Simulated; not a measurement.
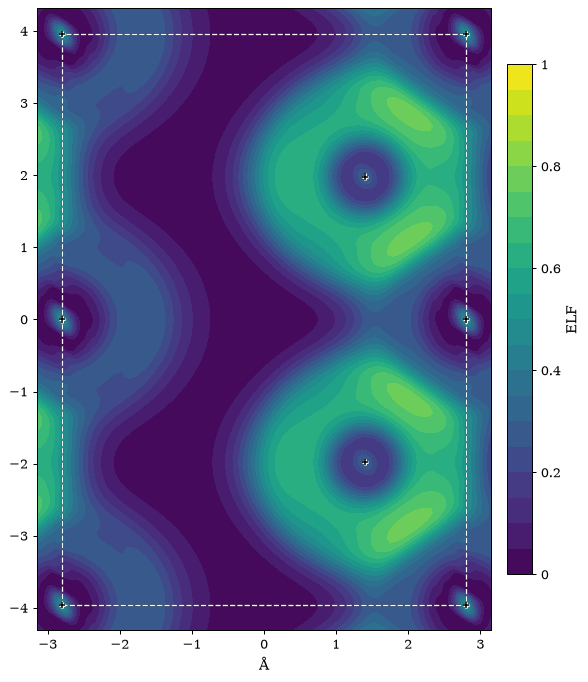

The ELF on a plane through atoms (crosses mark nuclei in the plane).

All numbers below come from DFT LDA, scalar-relativistic, plane waves, PAW.

Candidates:
A. GaAs, a = 5.60 Å, b = 5.60 Å, c = 5.60 Å, α = 90.00°, β = 90.00°, γ = 90.00°. Space group F-43m; a cell that goes back to a database of computed crystals (as listed there, or changed since), not necessarily the ambient phase.
B. BeGa₁₅As₁₆ (cell charge −1, with a compensating background) (cell with a defect), a = 9.71 Å, b = 9.71 Å, c = 9.71 Å, α = 109.47°, β = 109.47°, γ = 109.47°. 

> Which system is this?

Candidate A: GaAs on the (011) plane of the conventional cell, which holds Ga and As. Ga–As (2.43 Å): the ELF peaks at about 0.75 between the atoms: localised, covalent bonding.

Time and hardware: of two timed runs behind this (inputs of 2 to 32 atoms), the shorter took 14 s of wall time and the longer 5.6 min, on 4 threads of Intel Xeon at 2.7 GHz. The hosts were shared, so the times are rough. The program was a development build.
